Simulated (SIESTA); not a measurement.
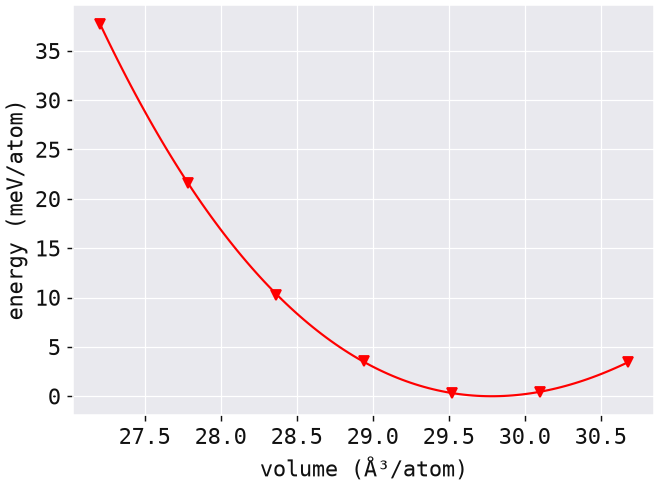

Plotted: energy against volume for CdSe, space group F-43m (No. 216).

Starting cell:
```cif
data_structure
_symmetry_space_group_name_H-M 'P 1'
_symmetry_Int_Tables_number 1
_cell_length_a 4.3420
_cell_length_b 4.3420
_cell_length_c 4.3420
_cell_angle_alpha 60.000
_cell_angle_beta 60.000
_cell_angle_gamma 60.000
_cell_volume 57.88
loop_
_atom_site_label
_atom_site_type_symbol
_atom_site_fract_x
_atom_site_fract_y
_atom_site_fract_z
_atom_site_occupancy
Cd1 Cd 0.00000 0.00000 0.00000 1
Se1 Se 0.25000 0.25000 0.25000 1
```

Method: DFT in numerical atomic orbitals with pseudopotentials, no spin polarisation; energies at scaled volumes of the given cell, shape and fractions fixed, counted from the fit's minimum, third-order Birch-Murnaghan fit (SIESTA 5.4.2). Level: PBE.

- k mesh: 8×8×8
- occupations: Fermi–Dirac
- smearing width: 0.05 eV
- potentials: PseudoDojo 0.4 standard, converted to PSML, two zetas on semicore shells
- program settings: basis DZP, mesh cutoff 800 Ry

From this curve and the settings, what does the calculation give for the pressure at the same points?

The pressure falls from 5.17 GPa at volume 27.21 Å³/atom to −1.24 GPa at 30.68 Å³/atom, and changes sign near 29.80 Å³/atom.

```csv
volume (Å³/atom),pressure (GPa)
27.21,5.17
27.78,3.79
28.36,2.54
28.94,1.42
29.52,0.43
30.10,-0.45
30.68,-1.24
```

Note: mulliken charges mean little with such far-reaching orbitals.

Run time: a run of the PBE equation of state behind this (2 atoms in its input) needed 11 min (wall time) on one thread of Intel Xeon at 2.5 GHz (Skylake/Cascade Lake). The host was shared, so the time is rough.
